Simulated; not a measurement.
```yaml
crystal:
  lattice:
    - [2.99466, 0.00000, 0.00000]
    - [-1.49733, 2.59345, 0.00000]
    - [0.00000, 0.00000, 20.94463]
  atoms:
    - { symbol: Ti, position: [0.00000, 0.00000, 0.00000] }
    - { symbol: Ti, position: [0.66667, 0.33333, 0.33333] }
    - { symbol: Ti, position: [0.33333, 0.66667, 0.66667] }
    - { symbol: O, position: [0.33333, 0.66667, 0.04620] }
    - { symbol: O, position: [0.00000, 0.00000, 0.37953] }
    - { symbol: O, position: [0.66667, 0.33333, 0.71287] }
    - { symbol: O, position: [0.33333, 0.66667, 0.28713] }
    - { symbol: O, position: [0.00000, 0.00000, 0.62047] }
    - { symbol: O, position: [0.66667, 0.33333, 0.95380] }
```

Space group R-3m; a cell that goes back to a database of computed crystals (as listed there, or changed since), not necessarily the ambient phase; not relaxed (largest force 0.4 eV/Å); computed pressure about −4 GPa in this cell.

Theory: Kohn-Sham DFT of a periodic cell, PBEsol, built-in PAW.

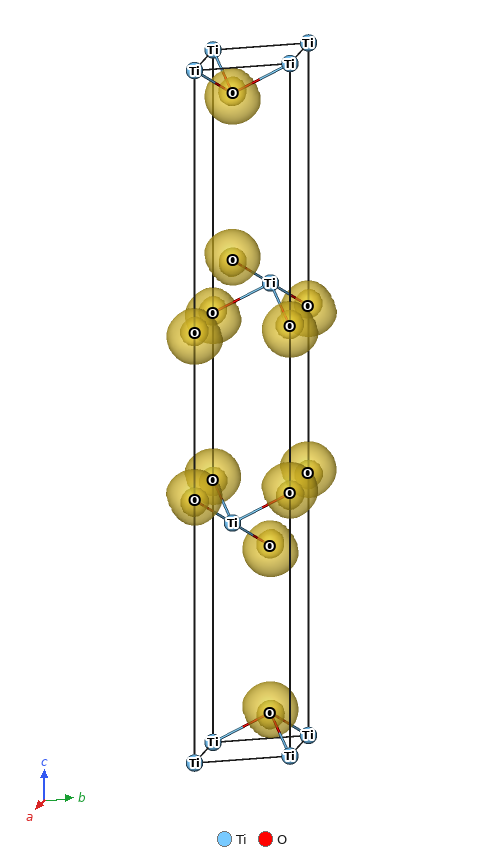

TiO2. Isosurface of the electron localisation function at 0.75 (yellow), seen slightly off an axis. Only the valence region is drawn (cores and ρ < 0.01 e/Å³ removed). Sticks mark near contacts.

In a PAW calculation such maps are meaningful between the atoms, not at the nuclei.

> What do the ELF domains correspond to?

The surface consists of six regions wrapped around O (the valence shell of each), counted in one cell of 9 atoms. Regions shared between cells count once. Profiles from the grid: Ti–O (1.98 Å): the ELF peaks at about 0.80 in the valence shell of O, 0.6 Å from its nucleus, and is about 0.20 at the midpoint (no localised pair shows between them).

Time and hardware: a run of the PBEsol single point behind this (3 atoms in its input) took 7.5 s on one thread of Intel Xeon at 2.3 GHz, with a peak memory of 0.42 GiB. The command was `dft run input.yaml --threads 1 --pin off --max-ram 3584MiB --backend cpu --events-out ev --progress --plain --runs-dir out`. The host was shared, and the program was a development build.
